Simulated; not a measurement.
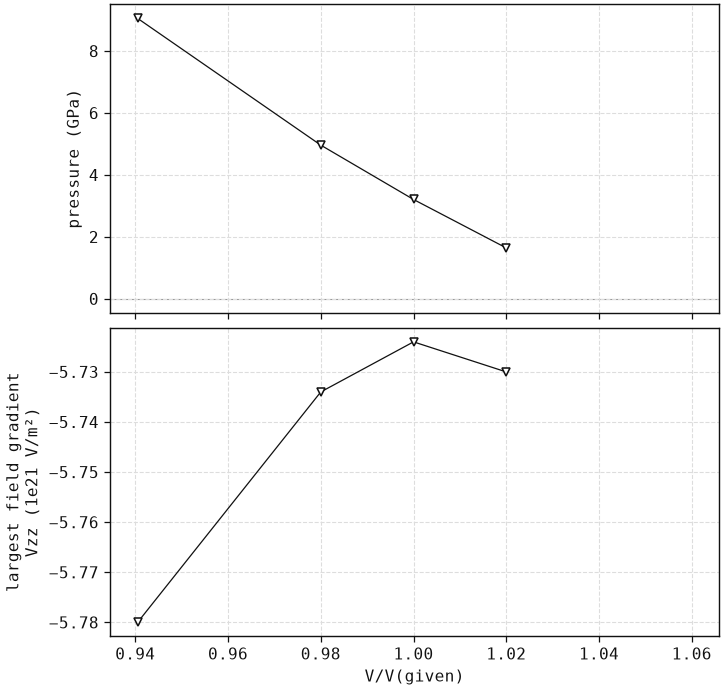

The plot gives the computed pressure and largest field gradient Vzz against V/V(given) for SnP, space group I4mm (No. 107).

Starting cell:
```xyz
2
Lattice="-1.9155 1.9155 2.9815 1.9155 -1.9155 2.9815 1.9155 1.9155 -2.9815" Properties=species:S:1:pos:R:3 pbc="T T T"
Sn    0.0000    0.0000    0.0000
P     0.0000    0.0000    2.5522
```

Method: periodic Kohn-Sham DFT of a crystal at fixed atoms, scaled to the stated factor times the given cell; pressure positive in compression. Level: PBE.

method frozen-core PAW; relativity scalar; k mesh 13×13×13; occupations Fermi–Dirac; smearing width 0.05 eV; wave cutoff 420 eV; PAW set soft_2.

V(given) is 21.88 Å³/atom.

The point at V/V(given) 1.060 is left out of the plot. What does the calculation give there?

| V/V(given) | pressure (GPa) | largest field gradient Vzz (1e21 V/m²) |
| --- | --- | --- |
| 1.060 | −1.0 | −5.777 |

Caveats: field gradient without spin-orbit coupling on heavy atoms; no gap: field gradients move with the k mesh; shape and atomic fractions are frozen while scaling, which makes layered, chain and framework solids too stiff.

Timing: 5 timed runs behind this (inputs of 2 atoms) took 10 to 29 s of wall time each (median 11 s), on one thread of Arm Neoverse V2. Launch command: `dft run input.yaml --threads 1 --pin off --max-ram 2048MiB --backend cpu --events-out ev --progress --plain --runs-dir out`. The hosts were shared, so the times are rough. The program was a development build.
